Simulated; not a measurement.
Consider CaSb2.

The calculation's input:

```
crystal:
  lattice:
    - [4.6697292423, 0.0, -0.0742783041]
    - [0.0, 4.2895255625, 0.0]
    - [-2.1563166309, 0.0, 8.6174047959]
  atoms:
    - { symbol: Ca, position: [0.3974940246, 0.25, 0.2910480799] }
    - { symbol: Ca, position: [0.6025059754, 0.75, 0.7089519201] }
    - { symbol: Sb, position: [0.7624688423, 0.25, 0.0133399687] }
    - { symbol: Sb, position: [0.2375311577, 0.75, 0.9866600313] }
    - { symbol: Sb, position: [0.0597372503, 0.25, 0.6215150207] }
    - { symbol: Sb, position: [0.9402627497, 0.75, 0.3784849793] }
basis:
  ecutwfc: 500
kpoints:
  mp_grid: { grid: [8, 8, 4] }
  band_path:
    path:
      - [0.0, 0.0, 0.0]
      - [0.0, 0.5, 0.0]
      - [0.0, 0.5, 0.5]
      - [0.0, 0.0, 0.5]
      - [0.0, 0.0, 0.0]
      - [-0.5, 0.0, 0.5]
      - [-0.5, 0.5, 0.5]
      - [0.0, 0.5, 0.0]
      - [-0.5, 0.5, 0.0]
      - [-0.5, 0.0, 0.0]
      - [0.0, 0.0, 0.0]
    npoints: 14
hamiltonian:
  xc: r2scan
scf:
  occupations: { method: gaussian, width: 0.1 }
  n_extra_bands: 15
output:
  forces: true
  stress: true
  eigenvalues: true
  populations: true
  dos: { projected: true, de: 0.02, nscf_kmesh: { grid: [12, 12, 6] } }
  bader: true
  write_density: true
  write_potential: true
  elf: true
  volumetric_format: npy
```

Launched as:

```sh
dft run input.yaml --threads 4 --pin off --max-ram 10240MiB --backend cpu --events-out ev --progress --plain --runs-dir out
```

Below, planes, directions and counts refer to the conventional cell (a = 4.67 Å, b = 4.29 Å, c = 8.88 Å, α = 90.00°, β = 104.96°, γ = 90.00°).

Space group P2₁/m; a cell that goes back to a database of computed crystals (as listed there, or changed since), not necessarily the ambient phase.

Computed with an electronic-structure code, DFT r2SCAN, scalar-relativistic, plane waves, PAW.

Question: What can the converged valence pseudo-density and electron localisation function tell about the bonding?

Answer: Ca–Sb (3.33 Å): ρ at the midpoint is about 0.13 e/Å³, with its minimum of 0.1 e/Å³ about 1.4 Å from Ca; the ELF peaks at about 0.65 in the valence shell of Sb, 1.4 Å from its nucleus, and drops to about 0.05 between the two atoms.
Bader's partition of the density gives Ca +1.39 and Sb −0.81 to −0.58 e.

Question: Does the calculation make it a metal, or give it a gap?

Answer: It is metallic or semimetallic at this level of theory: no gap opens.

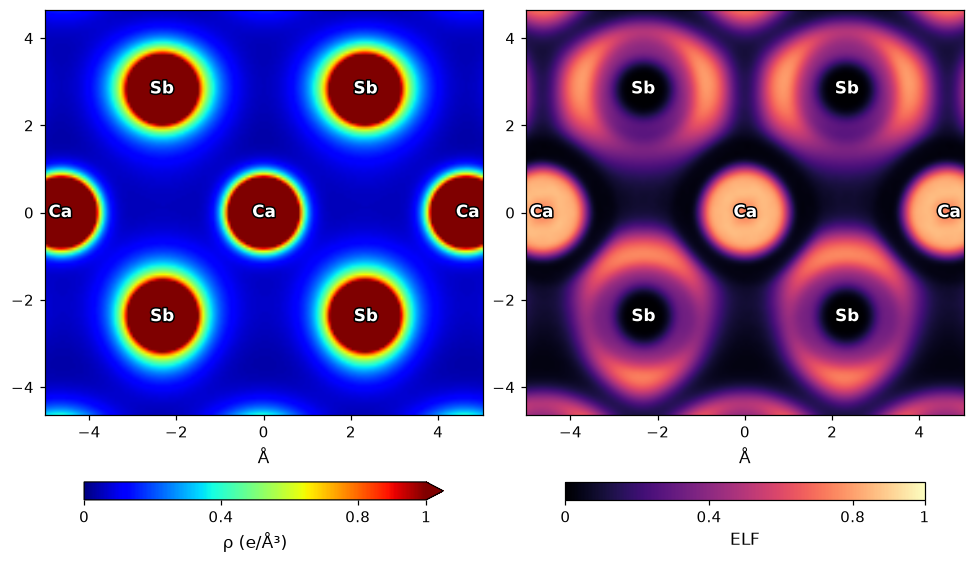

Computed valence pseudo-density and electron localisation function on the (010) plane of the conventional cell, in this order. 

Core electrons are frozen (PAW), and the valence fields are smoothed inside the atomic spheres.

The r2SCAN single point behind this (6 atoms in its input) took 86 s (wall time) on 4 threads of Arm Neoverse V2, with a peak memory of 2.1 GiB. The host was shared, and the program was a development build.
